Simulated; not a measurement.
**Run report: Ga2O3, single-point calculation**

System: Ga2O3 (C2/m, 10 atoms in the cell).
Method: DFT PBE, scalar-relativistic, plane waves, PAW, no spin polarisation.

The structure derives from a Materials Project entry. Figures and captions count atoms from 1; the log counts them from 0 in places.

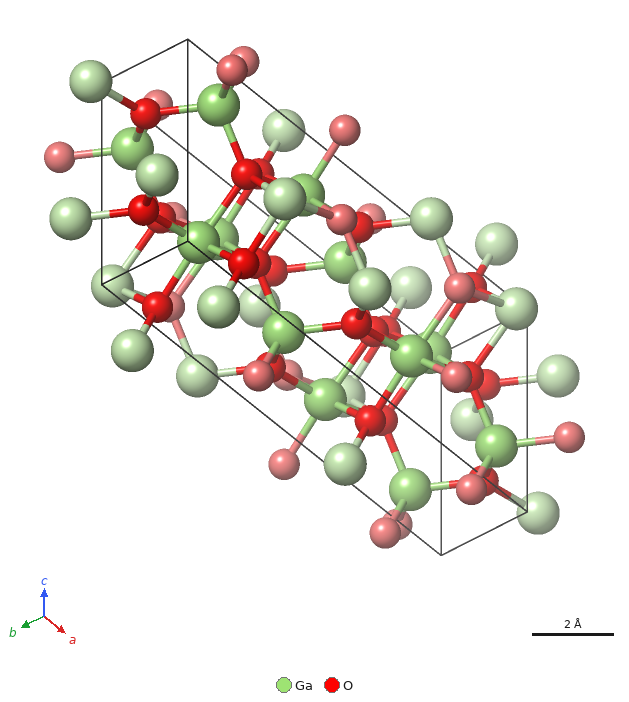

*The structure (ball-and-stick view of the cell 2 times as large as that of the calculation, set on its symmetry axes, seen at an oblique angle; neighbours outside the cell are drawn fainter). An atom can appear more than once, as a periodic image.*

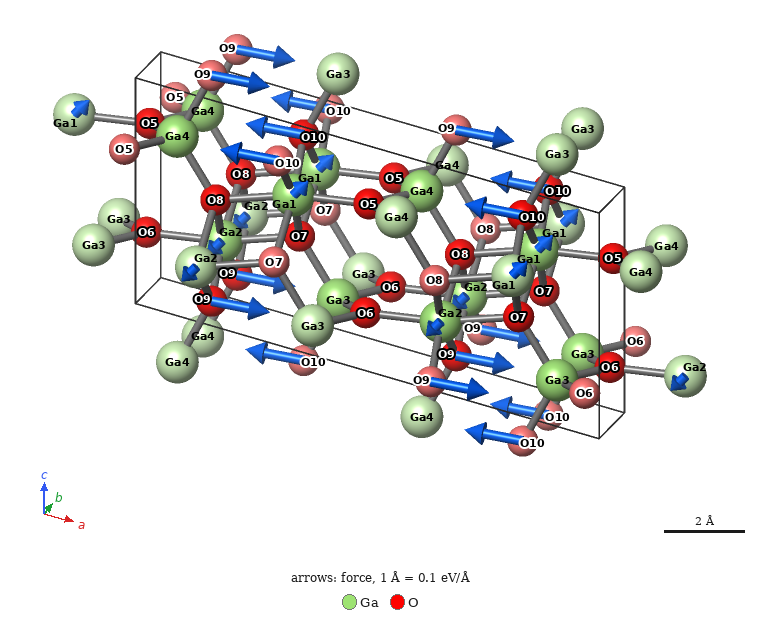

*Forces on the atoms as blue arrows (ball-and-stick view of the cell 2 times as large as that of the calculation, set on its symmetry axes, seen slightly off an axis; neighbours outside the cell are drawn fainter; atoms are numbered from 1 in the order of the input).*

The largest act on O9, O10 (0.15 eV/Å); Ga1, Ga2 (0.06 eV/Å). The geometry is not a stationary point of this energy.

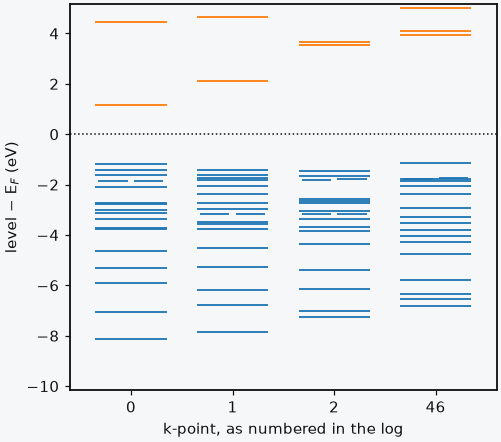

*Kohn–Sham levels near the Fermi level (dotted) at the few k-points that the log prints; levels within 0.02 eV of each other stand side by side.*

Among these points the highest filled and lowest empty levels are 2.31 eV apart, which is the gap on the mesh.

These pictures come from the run below.

### Input file
```yaml
crystal:
  lattice:
    - [6.14023671, -1.52378368, 0.0]
    - [6.14023671, 1.52378368, 0.0]
    - [-1.38413089, 0.0, 5.65034886]
  atoms:
    - { symbol: Ga, position: [0.3411617, 0.3411617, 0.68526966] }
    - { symbol: Ga, position: [0.6588383, 0.6588383, 0.31473034] }
    - { symbol: Ga, position: [0.9095256, 0.9095256, 0.205214] }
    - { symbol: Ga, position: [0.0904744, 0.0904744, 0.794786] }
    - { symbol: O, position: [0.50353087, 0.50353087, 0.74333591] }
    - { symbol: O, position: [0.49646913, 0.49646913, 0.25666409] }
    - { symbol: O, position: [0.82662894, 0.82662894, 0.43676984] }
    - { symbol: O, position: [0.17337106, 0.17337106, 0.56323016] }
    - { symbol: O, position: [0.16450498, 0.16450498, 0.10915408] }
    - { symbol: O, position: [0.83549502, 0.83549502, 0.89084592] }
basis:
  ecutwfc: 420
kpoints:
  mp_grid: { grid: [6, 6, 4] }
hamiltonian:
  xc: pbe
scf:
  occupations: { method: gaussian, width: 0.1 }
output:
  forces: true
  stress: true
  eigenvalues: true
```

Launch command:
```bash
dft run input.yaml --threads 8 --pin off --max-ram 28672MiB --backend cpu --events-out ev --progress --plain --runs-dir out
```

### Log
```
basis.fft_grid_basis auto: the FFT boxes are laid along the combinations [[1, -1, 0], [0, 1, 0], [0, 0, 1]] of the cell's own vectors, 3.048, 6.326 and 5.817 Å long. The dense box has 24×45×40 points. Along the cell's own vectors, as sized, it would have 45×45×40, 1.88 times as many. Of the 4 symmetry operations that the crystal satisfies within crystal.symmetry.tolerance (time reversal apart; of a slab, those that keep its plane) the dense box along the cell's own vectors carries 4, and the one as laid loses 2 of those. basis.fft_grid_basis: typed keeps the cell's own vectors: state it where this run's energies or levels are differenced outside the engine with another run's, or held beside a run that keeps those vectors.
Engine: dft, x86_64-unknown-linux-gnu
Pseudopotentials: kind: paw
Pseudopotential: Ga, paw, valence charge 13, recommended cutoff 420 eV (normal), Ga.paw
Pseudopotential: O, paw, valence charge 6, recommended cutoff 420 eV (normal), O.paw
Functional definition: PBE
  parameter kappa = 0.804
  parameter beta = 0.06672455060314922
  exchange = pbe_x(kappa = kappa, mu = beta*pi^2/3)
  correlation = pbe_c(beta = beta)
Crystal: 10 atoms, lattice volume = 105.734 Å³
Basis set: ecut = 420 eV, 2047 PW (Γ), FFT grids on a1−a2, a2, a3, exchange–correlation on 48×90×80 points (8 copies of the dense FFT grid, shifted against one another)
Bands: 54, of which v1, the nominal top of the filled ones, is band 44 counted from 1 (43 counted from 0)
Symmetry: 4 space group operations
Space group: C2/m (ITA 12), of the structure as read, at distance tolerance 4.7e-5 Å
k-points: 47 of 144
Non-local potential: Ga, projectors of the file, l = 0: 2, l = 1: 2, l = 2: 3, l = 3: 1
Non-local potential: O, projectors of the file, l = 0: 2, l = 1: 2, l = 2: 1
PAW form: soft (Blöchl's): semilocal exchange-correlation on the pseudo side does not see the compensation charge
PAW one-centre angular grid: Ga, 590 points (default); XC on 64 Gauss nodes
PAW one-centre angular grid: O, 110 points (default); XC on 64 Gauss nodes
Initial density: superposition of atomic densities (neutral atoms: chi_scale 0, normalization atom), corrected by the library's trained network
Initial wavefunctions: pseudopotential atomic-orbital guess
Functional: x = pbe(κ = 0.804, μ = 0.2195149727645171), c = pbe(β = 0.06672455060314922)
SCF iter   1: F=—  HF=-18540.038536 eV  |F-HF|=—  |Δ(HF+E_count)|=         —  Δρ=1.11e-3  dr2=4.15e-4  ethr=1.77e-3  ⟨swp⟩=5.8  Hψ=9217  notcnv=0  defer=23
preconditioner: auto → Resta (q_TF=auto, 2.646 Å⁻¹)  ε∞=4.7  [insulator: Δε(μ)=2.312 eV  Ē_g=17.728 eV  σ=0.100 eV  W_gap=1.00  n_scr=34 (ndim 8)  ℏωp=33.9 eV  f_vac=0.015  D(μ)=0.00/eV (n_scr^D=0)  ε∞_Penn≈4.7]
SCF iter   2: F=—  HF=-18540.039564 eV  |F-HF|=—  |Δ(HF+E_count)|=   1.03e-3  Δρ=5.88e-4  dr2=1.32e-4  ethr=4.72e-7  ⟨swp⟩=2.8  Hψ=5260  notcnv=0  defer=36
SCF iter   3: F=—  HF=-18540.040008 eV  |F-HF|=—  |Δ(HF+E_count)|=   4.44e-4  Δρ=2.16e-4  dr2=3.54e-5  ethr=1.50e-7  ⟨swp⟩=2.0  Hψ=4416  notcnv=0  defer=1
automatic band count: iteration 3 solves 52 bands in place of 54: the levels show a gap, and the empty bands left out lie too high to hold charge; the band table lists the bands solved (type scf.n_extra_bands for more)
SCF iter   4: F=—  HF=-18540.040112 eV  |F-HF|=—  |Δ(HF+E_count)|=   1.04e-4  Δρ=6.15e-5  dr2=3.55e-6  ethr=4.02e-8  ⟨swp⟩=2.0  Hψ=4134  notcnv=0  defer=1
SCF iter   5: F=—  HF=-18540.040115 eV  |F-HF|=—  |Δ(HF+E_count)|=   2.71e-6  Δρ=2.75e-5  dr2=7.95e-7  ethr=4.03e-9  ⟨swp⟩=2.0  Hψ=3410  notcnv=0  defer=1
SCF iter   6: F=—  HF=-18540.040115 eV  |F-HF|=—  |Δ(HF+E_count)|=   4.24e-7  Δρ=1.49e-5  dr2=1.76e-7  ethr=9.04e-10  ⟨swp⟩=2.0  Hψ=4382  notcnv=0  defer=1
SCF iter   7: F=-18540.040115 eV  HF=-18540.040115 eV  |F-HF|=7.92e-9  |Δ(HF+E_count)|=   3.27e-8  Δρ=3.86e-6  dr2=1.00e-8  ethr=1.14e-10  ⟨swp⟩=6.7  Hψ=9425  notcnv=0
SCF 1 converged in 7 iterations: F = -18540.040115 eV  dr2 = 1.00e-8
  greatest PAW one-centre occupation: 0.998 electrons in one spin orbital (limit 2), on the Ga atom at site 1 (counted from 0), in its partial waves of l = 2
SCF converged after 7 iterations
Free energy (F): -18540.040115 eV
Harris-Foulkes:  -18540.040115 eV  (|F-HF|=7.92e-9)
Internal energy: -18540.040115 eV  (E = F + TS)
E sigma→0 (E₀):  -18540.040115 eV
Fermi energy:    9.211587 eV
--- Per-component energies (eV) ---
  E_band       = -104.065894
  E_kinetic    = 1520.483755
  E_local      = -9133.621481  (includes V_loc(G=0)·N_el)
  E_nonlocal   = 2021.305304
  E_hartree    = 4100.831434
  E_xc         = -712.651449
  E_vxc        = -790.451083  (∫ρ·V_xc dr)
  E_paw        = -8942.494920  (= ΣΔE_a)
  E_vpaw       = -1923.461539  (= ΣTr[D̂ρ^β])
  E_aug_tail   = 0.014347  (compensation charges beyond the density's cutoff)
  E_ewald      = -7393.907106
  E_smearing   = -0.000000  (= −TS)
  E_closure    = 0.000000  (closes the sum)
  Σ components = -18540.040115   (vs F -18540.040115, Δ=0.00e0)
--- Forces (eV/Å), atoms counted from 1 ---
  atom   1  Ga     0.02825260    -0.00000000     0.04805172
  atom   2  Ga    -0.02825260     0.00000000    -0.04805172
  atom   3  Ga     0.02058813     0.00000000    -0.01977868
  atom   4  Ga    -0.02058813    -0.00000000     0.01977868
  atom   5  O     -0.00444886     0.00000000    -0.02235576
  atom   6  O      0.00444886     0.00000000     0.02235576
  atom   7  O      0.01187638    -0.00000000     0.01612995
  atom   8  O     -0.01187638     0.00000000    -0.01612995
  atom   9  O      0.15170126    -0.00000000     0.01430720
  atom  10  O     -0.15170126     0.00000000    -0.01430720
  max |Σ_I F_I| component: 5.20e-18 eV/Å
--- Stress (GPa, compression-positive) ---
        6.644928       0.000000       0.120243
        0.000000       6.993935      -0.000000
        0.120240      -0.000000       6.588073
  P = ⅓ Tr σ = 6.7423 GPa (67.423 kbar)
--- Band table (eV; the first three rows and the last of 47) ---
  k-point 0: bands = ["-10.8062", "-9.6458", "-9.6335", "-9.5342", "-9.0629", "-9.0476", "-4.9003", "-4.8631", "-4.8580", "-4.8087", "-4.6921", "-4.6873", "-4.6757", "-4.6699", "-4.6154", "-4.4893", "-4.4859", "-4.4793", "-4.4469", "-4.4396", "-4.4179", "-4.4117", "-4.3627", "-4.2699", "-4.1201", "-4.0728", "1.0832", "2.1503", "3.3077", "3.9166", "4.5706", "5.4349", "5.5053", "5.8541", "6.0815", "6.1991", "6.4275", "6.4722", "7.1126", "7.3712", "7.3736", "7.5772", "7.7739", "8.0419", "10.3674", "13.6835", "14.7260", "14.7621", "15.8062", "16.7347", "17.3708", "17.4962"]
  k-point 1: bands = ["-10.7018", "-9.8436", "-9.6381", "-9.4520", "-9.1259", "-9.0052", "-4.8836", "-4.8651", "-4.8596", "-4.8054", "-4.7762", "-4.7090", "-4.6711", "-4.6478", "-4.6074", "-4.5067", "-4.4999", "-4.4854", "-4.4849", "-4.4305", "-4.4159", "-4.3903", "-4.3609", "-4.2340", "-4.2238", "-3.8910", "1.3537", "2.4231", "3.0148", "3.9373", "4.7115", "5.4358", "5.6501", "5.7345", "6.0524", "6.0628", "6.2300", "6.4686", "6.8500", "7.1728", "7.3899", "7.4913", "7.6002", "7.7977", "11.3060", "13.8470", "14.4826", "14.9555", "15.6433", "16.5467", "17.3424", "17.8213"]
  k-point 2: bands = ["-10.5412", "-10.0637", "-9.6449", "-9.3929", "-9.1505", "-9.0093", "-4.8663", "-4.8617", "-4.8529", "-4.8402", "-4.7833", "-4.7733", "-4.6505", "-4.6167", "-4.6115", "-4.5312", "-4.5295", "-4.4983", "-4.4626", "-4.4558", "-4.4142", "-4.3595", "-4.3564", "-4.2784", "-4.1986", "-3.7916", "1.9672", "2.1922", "3.0524", "3.8040", "4.8427", "5.3724", "5.5390", "5.8303", "6.0447", "6.0576", "6.1616", "6.4933", "6.5449", "6.6535", "7.4045", "7.4194", "7.5571", "7.7617", "12.7350", "12.8824", "14.7037", "15.2069", "15.7902", "15.8612", "17.8818", "17.9425"]
  k-point 46: bands = ["-10.4118", "-9.9849", "-9.8134", "-9.4817", "-9.2187", "-8.9402", "-4.8816", "-4.8712", "-4.8697", "-4.8529", "-4.8020", "-4.7999", "-4.6765", "-4.6432", "-4.6183", "-4.6140", "-4.5312", "-4.5281", "-4.4806", "-4.4766", "-4.4123", "-4.3995", "-4.3577", "-4.3229", "-3.8218", "-3.6462", "2.3845", "2.6548", "2.8603", "3.4069", "4.4521", "4.9260", "5.1509", "5.3965", "5.6815", "5.9149", "6.2627", "6.8233", "7.1644", "7.3426", "7.4160", "7.4435", "7.4614", "8.0553", "13.1533", "13.2979", "14.2029", "14.5223", "15.0398", "15.6735", "17.7767", "18.2171"]
```

### Summary

```tsv
quantity	value
outcome	converged
space group (tolerance 0.01 Å)	C2/m (12)
electrons treated	88
free energy	−18540.0401 eV
Fermi energy	9.212 eV
gap on the k-point mesh	2.31 eV
pressure	6.74 GPa
largest force (length of the vector)	0.152 eV/Å
hardware	8 threads of AMD EPYC (Zen 5), 176 GiB of memory available, shared host
wall time	1.1 s (CPU time 6.8 s)
peak memory	0.71 GiB
```

### Notes

The cell is under a pressure of 6.7 GPa at this level, so it is not at its volume of zero pressure.
